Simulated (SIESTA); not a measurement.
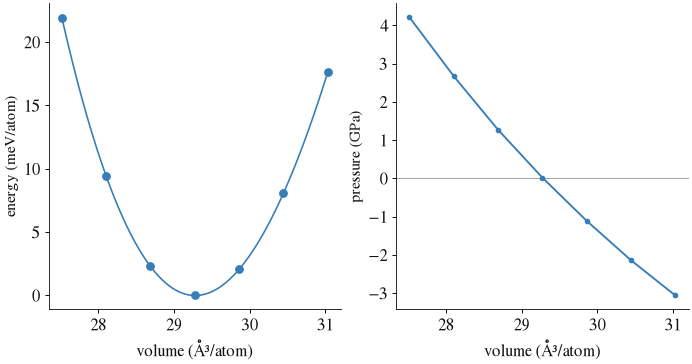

The figure shows the energy and pressure against volume for HoBi, space group Pm-3m (No. 221).

Cell as given: a = 3.883 Å, b = 3.883 Å, c = 3.883 Å, α = 90.00°, β = 90.00°, γ = 90.00°; 2 atoms.

How it was computed, with SIESTA 5.4.2: DFT in numerical atomic orbitals with pseudopotentials, collinear spins; energies at scaled volumes of the given cell, shape and fractions fixed, counted from the fit's minimum, third-order Birch-Murnaghan fit. Level: PBE, collinear spin.

- k mesh: 7×7×7
- occupations: Fermi–Dirac
- smearing width: 0.05 eV
- potentials: PseudoDojo 0.4 standard with PseudoDojo lanthanides (4f in the core), converted 
- program settings: basis DZP, mesh cutoff 800 Ry

Give the values behind the plot as a table.

```csv
volume (Å³/atom),energy (meV/atom),pressure (GPa)
27.52,21.94,4.21
28.10,9.44,2.67
28.69,2.29,1.27
29.27,0.00,0.02
29.86,2.07,-1.11
30.44,8.05,-2.14
31.03,17.61,-3.06
```

Keep in mind: may lie on a higher state; mulliken charges of long orbitals; short basis over semicore shells; spin-orbit coupling left out, heavy elements; trivalent lanthanide file without f moment.

The PBE equation of state behind this (2 atoms in its input) took 30 min (wall time) on one thread of Intel Xeon Platinum 8488C (Sapphire Rapids). The host was shared with other jobs.
